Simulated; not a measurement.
# TePt (R-3m): a series of runs

Aim: see how the results for TePt move with the level of theory and the settings. Levels: PBEsol, PBE+D3(BJ), PBE. Tasks: single point, electron localisation function.

Everything below comes from runs of the program. Logs are shortened: lines on timing, memory, paths and dates and some standing lists are left out, and cuts for length are marked.

## (1) The crystal as given

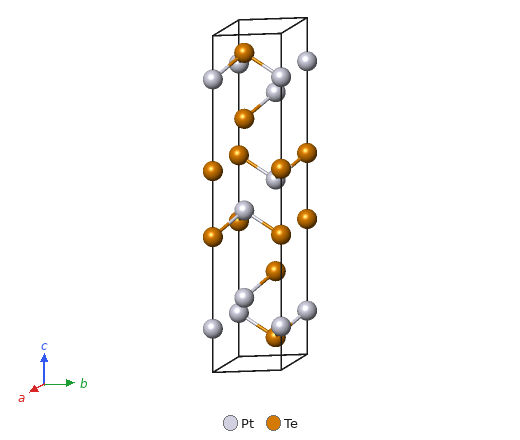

The structure, seen slightly off an axis (platinum light grey, tellurium orange).

## (2) Single point, PBEsol

File input.yaml:

```yaml
crystal:
  lattice:
    - [1.9815661262, 1.1440577364, 6.6610334788]
    - [-1.9815661262, 1.1440577364, 6.6610334788]
    - [0.0, -2.2881154728, 6.6610334788]
  atoms:
    - { symbol: Pt, position: [0.1296666667, 0.1296666667, 0.1296666667] }
    - { symbol: Pt, position: [0.8703333333, 0.8703333333, 0.8703333333] }
    - { symbol: Te, position: [0.402, 0.402, 0.402] }
    - { symbol: Te, position: [0.598, 0.598, 0.598] }
hamiltonian:
  xc: pbesol
  pseudopotentials: { kind: paw }
kpoints:
  mp_grid: { grid: [8, 8, 8] }
scf:
  occupations: { method: gaussian, width: 0.05 }
output:
  forces: true
  stress: true
  eigenvalues: true
```

Potentials or basis: built-in PAW.

On the command line:

```sh
dft run input.yaml --threads 2 --pin off --max-ram 5632MiB --backend cpu --events-out ev --progress --plain --runs-dir out
```

The program printed:

```text
Warning: RAYON_NUM_THREADS=2 ignored (pool sized by the plan → 2); use --threads N
basis.fft_grid_basis auto: the FFT boxes are laid along the combinations [[1, 0, -1], [0, 1, -1], [0, 0, 1]] of the cell's own vectors, 3.963, 3.963 and 7.043 Å long. The dense box has 27×27×48 points. Along the cell's own vectors, as sized, it would have 48×48×48, 3.16 times as many. Of the 12 symmetry operations that the crystal satisfies within crystal.symmetry.tolerance (time reversal apart; of a slab, those that keep its plane) the dense box along the cell's own vectors carries 12, and the one as laid loses 8 of those. basis.fft_grid_basis: typed keeps the cell's own vectors: state it where this run's energies or levels are differenced outside the engine with another run's, or held beside a run that keeps those vectors.
Engine: dft, x86_64-unknown-linux-gnu
Pseudopotentials: kind: paw
Pseudopotential: Pt, paw, valence charge 18, recommended cutoff 420 eV (normal), Pt.paw
Pseudopotential: Te, paw, valence charge 16, recommended cutoff 420 eV (normal), Te.paw
Functional definition: PBEsol
  exchange = pbesol_x
  correlation = pbesol_c
Crystal: 4 atoms, lattice volume = 90.604 Å³
Basis set: ecut = 420 eV, 1775 PW (Γ), FFT grids on a1−a3, a2−a3, a3, exchange–correlation on 54×54×96 points (8 copies of the dense FFT grid, shifted against one another)
Bands: 41, of which v1, the nominal top of the filled ones, is band 34 counted from 1 (33 counted from 0)
Symmetry: 12 space group operations
Space group: R-3m (ITA 166), of the structure as read, at distance tolerance 4.5e-5 Å
k-points: 65 of 512
Non-local potential: Pt, projectors of the file, l = 0: 3, l = 1: 2, l = 2: 2, l = 3: 1
Non-local potential: Te, projectors of the file, l = 0: 2, l = 1: 2, l = 2: 2, l = 3: 2
PAW form: soft (Blöchl's): semilocal exchange-correlation on the pseudo side does not see the compensation charge
PAW frozen core: Pt, regenerated for the run's functional, and the local potential with it (the file was generated under x = pbe(κ = 0.804, μ = 0.2195149727645171), c = pbe(β = 0.06672455060314922))
PAW frozen core: Te, regenerated for the run's functional, and the local potential with it (the file was generated under x = pbe(κ = 0.804, μ = 0.2195149727645171), c = pbe(β = 0.06672455060314922))
PAW one-centre angular grid: Pt, 590 points (default); XC on 64 Gauss nodes
PAW one-centre angular grid: Te, 590 points (default); XC on 64 Gauss nodes
Initial density: superposition of atomic densities (neutral atoms: chi_scale 0, normalization atom), corrected by the library's trained network
Initial wavefunctions: pseudopotential atomic-orbital guess
Functional: x = pbesol(κ = 0.804, μ = 0.12345679012345678), c = pbesol(β = 0.046)
SCF iter   1: F=—  HF=-38572.015615 eV  |F-HF|=—  |Δ(HF+E_count)|=         —  Δρ=4.97e-3  dr2=2.11e-2  ethr=1.77e-3  ⟨swp⟩=6.4  Hψ=10619  notcnv=0  defer=4
preconditioner: auto → LDOS  [metal: Δε(μ)=0.034 eV  Ē_g=8.772 eV  σ=0.050 eV  W_gap=0.36  n_scr=28 (ndim 8)  ℏωp=22.1 eV  f_vac=0.021  D(μ)=2.30/eV (n_scr^D=16)  β→1.0]
SCF iter   2: F=—  HF=-38572.014937 eV  |F-HF|=—  |Δ(HF+E_count)|=   6.78e-4  Δρ=3.34e-3  dr2=1.23e-2  ethr=3.10e-5  ⟨swp⟩=2.2  Hψ=5198  notcnv=0  defer=156
SCF iter   3: F=—  HF=-38572.011094 eV  |F-HF|=—  |Δ(HF+E_count)|=   3.84e-3  Δρ=7.88e-4  dr2=7.86e-4  ethr=1.80e-5  ⟨swp⟩=2.0  Hψ=4486  notcnv=0  defer=156
SCF iter   4: F=—  HF=-38572.010917 eV  |F-HF|=—  |Δ(HF+E_count)|=   1.76e-4  Δρ=1.75e-4  dr2=3.94e-5  ethr=1.16e-6  ⟨swp⟩=2.0  Hψ=4183  notcnv=0  defer=156
SCF iter   5: F=—  HF=-38572.010908 eV  |F-HF|=—  |Δ(HF+E_count)|=   9.16e-6  Δρ=5.57e-5  dr2=3.53e-6  ethr=5.79e-8  ⟨swp⟩=2.0  Hψ=4184  notcnv=0  defer=156
SCF iter   6: F=—  HF=-38572.010908 eV  |F-HF|=—  |Δ(HF+E_count)|=   6.99e-7  Δρ=1.74e-5  dr2=2.02e-7  ethr=5.18e-9  ⟨swp⟩=2.1  Hψ=4088  notcnv=0  defer=156
SCF iter   7: F=-38572.010908 eV  HF=-38572.010908 eV  |F-HF|=2.84e-9  |Δ(HF+E_count)|=   5.25e-9  Δρ=3.87e-6  dr2=1.10e-8  ethr=1.47e-10  ⟨swp⟩=10.2  Hψ=11137  notcnv=0
SCF 1 converged in 7 iterations: F = -38572.010908 eV  dr2 = 1.10e-8
SCF converged after 7 iterations
Free energy (F): -38572.010908 eV
Harris-Foulkes:  -38572.010908 eV  (|F-HF|=2.84e-9)
Internal energy: -38572.007918 eV  (E = F + TS)
E sigma→0 (E₀):  -38572.009413 eV
Entropy (-TS):   -0.002990 eV (-0.747 meV/atom)
Fermi energy:    14.430790 eV
--- Per-component energies (eV) ---
  E_band       = -934.612050
  E_kinetic    = 1641.791326
  E_local      = -6993.134043  (includes V_loc(G=0)·N_el)
  E_nonlocal   = -210.124788
  E_hartree    = 3393.899664
  E_xc         = -769.106318
  E_vxc        = -815.445627  (∫ρ·V_xc dr)
  E_paw        = -27803.746583  (= ΣΔE_a)
  E_vpaw       = -1345.503464  (= ΣTr[D̂ρ^β])
  E_aug_tail   = -0.000049  (compensation charges beyond the density's cutoff)
  E_ewald      = -7832.910720
  E_core_change = 1.323593  (= ΣΔE_core)
  E_smearing   = -0.002990  (= −TS)
  E_closure    = -0.000000  (closes the sum)
  Σ components = -38572.010908   (vs F -38572.010908, Δ=0.00e0)
--- Forces (eV/Å), atoms counted from 1 ---
  atom   1  Pt     0.00000000     0.00000000     0.18848116
  atom   2  Pt     0.00000000    -0.00000000    -0.18848116
  atom   3  Te     0.00000000     0.00000000    -0.07056162
  atom   4  Te     0.00000000    -0.00000000     0.07056162
  max |Σ_I F_I| component: 2.78e-17 eV/Å
--- Stress (GPa, compression-positive) ---
       -0.218160       0.000000       0.000000
        0.000000      -0.218160       0.000000
        0.000000       0.000000      -0.614108
  P = ⅓ Tr σ = -0.3501 GPa (-3.501 kbar)
--- Band table (eV; the first three rows and the last of 65) ---
  k-point 0: bands = ["-84.0329", "-84.0115", "-38.3447", "-38.3447", "-38.2150", "-38.2150", "-38.1682", "-38.0663", "-22.8562", "-22.8562", "-22.8521", "-22.8521", "-22.8296", "-22.8296", "-22.8274", "-22.8274", "-22.8215", "-22.8196", "1.0646", "2.6190", "7.5921", "8.9085", "8.9085", "9.5916", "9.5916", "10.0332", "11.3710", "11.3710", "12.4437", "12.4437", "12.6760", "15.1156", "15.1156", "15.2874", "15.6813", "17.2937", "17.2937", "19.0011", "20.4850", "20.7969", "20.7969"]
  k-point 1: bands = ["-84.0321", "-84.0122", "-38.3471", "-38.3448", "-38.2311", "-38.2129", "-38.1526", "-38.0668", "-22.8562", "-22.8558", "-22.8524", "-22.8516", "-22.8300", "-22.8297", "-22.8276", "-22.8269", "-22.8212", "-22.8192", "1.2255", "2.6749", "7.7554", "8.9439", "8.9842", "9.3749", "9.7937", "10.0934", "10.9927", "11.1379", "12.4154", "12.4631", "12.7492", "13.8446", "15.0251", "15.5404", "16.1512", "16.6637", "16.8716", "19.6408", "20.0575", "20.7045", "21.2166"]
  k-point 2: bands = ["-84.0301", "-84.0142", "-38.3526", "-38.3444", "-38.2564", "-38.2082", "-38.1281", "-38.0687", "-22.8563", "-22.8548", "-22.8530", "-22.8504", "-22.8310", "-22.8298", "-22.8278", "-22.8260", "-22.8203", "-22.8182", "1.6565", "2.8308", "8.0405", "8.5526", "9.0812", "9.5466", "10.0927", "10.3265", "10.7105", "10.9085", "12.1560", "12.3032", "12.5692", "12.8029", "13.8839", "14.7462", "15.6598", "16.1110", "17.6805", "18.8026", "19.7610", "21.1468", "22.0360"]
  k-point 64: bands = ["-84.0329", "-84.0115", "-38.3447", "-38.3447", "-38.2150", "-38.2150", "-38.1682", "-38.0664", "-22.8562", "-22.8562", "-22.8521", "-22.8521", "-22.8301", "-22.8301", "-22.8269", "-22.8269", "-22.8222", "-22.8189", "1.6455", "1.7538", "8.9354", "8.9354", "8.9391", "9.5301", "9.5301", "9.5657", "11.3870", "11.3870", "12.4609", "12.4609", "12.7218", "12.8117", "15.6782", "15.6782", "16.3889", "16.3889", "17.9393", "18.9443", "19.1849", "21.2224", "21.2224"]
```

Wall time 3.5 s (2 threads of Intel Xeon 6975P-C (Granite Rapids), shared host); peak memory 0.52 GiB.

Results:

* Free energy: -38572.0109 eV
* Pressure: -0.4 GPa
* Largest force: 0.188 eV/Å
* Band gap on the k mesh: none (metal or under the smearing width)

Forces in eV/Å, atoms in the order of the input:
```
Pt   0.000  0.000  0.188
Pt   0.000  0.000 -0.188
Te   0.000  0.000 -0.071
Te   0.000  0.000  0.071
```

## (3) Electron localisation function, PBE+D3(BJ)

Edit input.yaml of step 2 so:

```diff
@@ -11,4 +11,5 @@
 hamiltonian:
-  xc: pbesol
+  xc: pbe
   pseudopotentials: { kind: paw }
+  dispersion: d3bj
 kpoints:
@@ -16,3 +17,3 @@
 scf:
-  occupations: { method: gaussian, width: 0.05 }
+  occupations: { method: fermi_dirac, width: 0.1 }
 output:
@@ -21 +22,5 @@
   eigenvalues: true
+  write_density: true
+  write_potential: true
+  elf: true
+  volumetric_format: npy
```

Potentials or basis: built-in PAW.

On the command line:

```sh
dft run input.yaml --threads 2 --pin off --max-ram 5632MiB --backend cpu --events-out ev --progress --plain --runs-dir out
```

The program printed:

```text
Warning: RAYON_NUM_THREADS=2 ignored (pool sized by the plan → 2); use --threads N
basis.fft_grid_basis auto: the FFT boxes are laid along the combinations [[1, -1, 0], [0, 1, 0], [0, -1, 1]] of the cell's own vectors, 3.963, 7.043 and 3.963 Å long. The dense box has 27×48×27 points. Along the cell's own vectors, as sized, it would have 48×48×48, 3.16 times as many. Of the 12 symmetry operations that the crystal satisfies within crystal.symmetry.tolerance (time reversal apart; of a slab, those that keep its plane) the dense box along the cell's own vectors carries 12, and the one as laid loses 8 of those. basis.fft_grid_basis: typed keeps the cell's own vectors: state it where this run's energies or levels are differenced outside the engine with another run's, or held beside a run that keeps those vectors. Those combinations have planes normal to reciprocal vector 3, as the cell's own vectors have. Each planar average written beside output.write_density, output.write_potential has a row for each plane of the box: 27. The volumetric files lie along those combinations, not along the cell's own vectors: a cube or XSF file states them, and fields.json those of NumPy files.
[... 4 set-up lines as earlier in the session ...]
[... 57 lines left out ...]
--- Stress (GPa, compression-positive) ---
        1.270832       0.000000      -0.000000
        0.000000       1.270832       0.000000
        0.000000       0.000000       0.218153
  P = ⅓ Tr σ = 0.9199 GPa (9.199 kbar)
--- Band table (eV; the first three rows and the last of 65) ---
  k-point 0: bands = ["-83.8285", "-83.8071", "-38.1832", "-38.1832", "-38.0538", "-38.0538", "-38.0077", "-37.9061", "-22.7762", "-22.7762", "-22.7726", "-22.7726", "-22.7500", "-22.7500", "-22.7474", "-22.7474", "-22.7412", "-22.7393", "1.2592", "2.8103", "7.7870", "9.0873", "9.0873", "9.7584", "9.7584", "10.1958", "11.5371", "11.5371", "12.5930", "12.5930", "12.8370", "15.2856", "15.2856", "15.4475", "15.8967", "17.4605", "17.4605", "19.2446", "20.6888", "20.9900", "20.9900"]
  k-point 1: bands = ["-83.8278", "-83.8078", "-38.1856", "-38.1833", "-38.0699", "-38.0517", "-37.9921", "-37.9065", "-22.7763", "-22.7758", "-22.7728", "-22.7721", "-22.7503", "-22.7501", "-22.7476", "-22.7470", "-22.7409", "-22.7389", "1.4196", "2.8657", "7.9494", "9.1218", "9.1625", "9.5502", "9.9610", "10.2565", "11.1598", "11.3047", "12.5665", "12.6123", "12.9052", "14.0173", "15.1960", "15.7216", "16.3329", "16.8503", "17.0412", "19.8835", "20.2554", "20.9025", "21.4076"]
  k-point 2: bands = ["-83.8257", "-83.8098", "-38.1911", "-38.1829", "-38.0952", "-38.0469", "-37.9675", "-37.9084", "-22.7764", "-22.7748", "-22.7733", "-22.7708", "-22.7512", "-22.7502", "-22.7479", "-22.7460", "-22.7400", "-22.7380", "1.8490", "3.0204", "8.2318", "8.7362", "9.2584", "9.7288", "10.2628", "10.4946", "10.8779", "11.0749", "12.3131", "12.4532", "12.7344", "12.9663", "14.0571", "14.9179", "15.8358", "16.2840", "17.8758", "19.0226", "19.9865", "21.3572", "22.2245"]
  k-point 64: bands = ["-83.8285", "-83.8071", "-38.1832", "-38.1832", "-38.0538", "-38.0538", "-38.0077", "-37.9061", "-22.7763", "-22.7763", "-22.7725", "-22.7725", "-22.7505", "-22.7505", "-22.7469", "-22.7469", "-22.7419", "-22.7387", "1.8366", "1.9497", "9.1145", "9.1145", "9.1146", "9.6972", "9.6972", "9.7566", "11.5518", "11.5518", "12.6096", "12.6096", "12.8879", "12.9773", "15.8521", "15.8521", "16.5564", "16.5564", "18.1266", "19.1979", "19.4099", "21.4157", "21.4157"]
```

rho_z.tsv:

```text
# z_ang	rho[e/angstrom^3]
# format = dft-planar-average/11
# lattice	1.981566126	1.144057736	6.661033479
# lattice	-1.981566126	1.144057736	6.661033479
# lattice	0.000000000	-2.288115473	6.661033479
# sites	4
# site	78	0.000000000	0.000000000	2.591142024
# site	78	0.000000000	0.000000000	17.391958412
# site	52	0.000000000	0.000000000	8.033206375
# site	52	0.000000000	0.000000000	11.949894061
0.000000	7.744722e-1
0.260854	7.749924e-1
0.521709	7.751558e-1
0.782563	7.714495e-1
1.043418	7.569026e-1
1.304272	7.279644e-1
[... 19 lines left out ...]
6.521361	7.751558e-1
6.782216	7.749924e-1
```

It took 4.4 s on 2 threads of Intel Xeon 6975P-C (Granite Rapids), shared host; peak memory 0.52 GiB.

What came out:

- Free energy: -39009.5864 eV
- Pressure: 0.9 GPa
- Largest force: 0.393 eV/Å
- Band gap on the k mesh: none (metal or under the smearing width)

Forces on the atoms (eV/Å):
```
Pt   0.000  0.000  0.116
Pt   0.000  0.000 -0.116
Te   0.000  0.000 -0.393
Te   0.000  0.000  0.393
```

The maps below are laid out on the conventional cell.

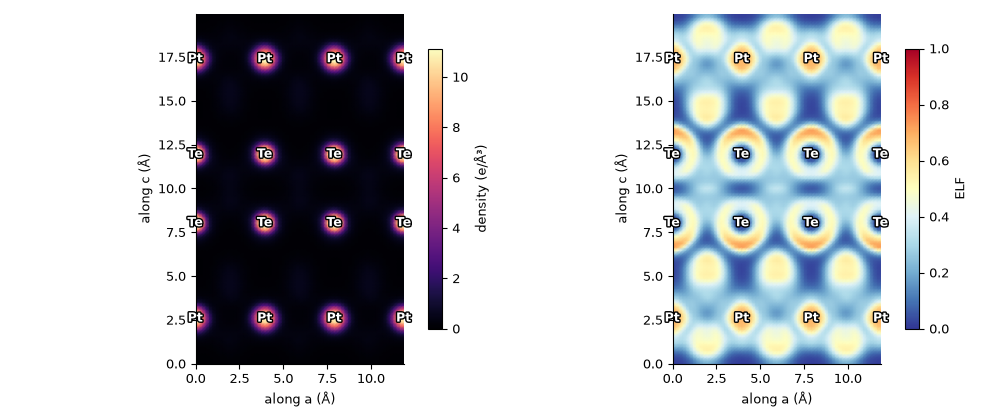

Density (left) and ELF (right) in the ac plane at y = 0.000 (fractional), which holds Pt and Te. Only atoms in the plane are labelled; the density scale stops at 11.13 e/Å³. Both are smooth PAW fields of the valence electrons: close to the nuclei they are not physical.

ELF peaks at 0.72 beside Te, off the lines to its neighbours, 1.4 Å from Te; 0.55 on the Te–Pt line, 1.2 Å from Te.

The run has no spin-orbit coupling, so splittings on Pt, Te are missing.

[end of part 1 of 2]
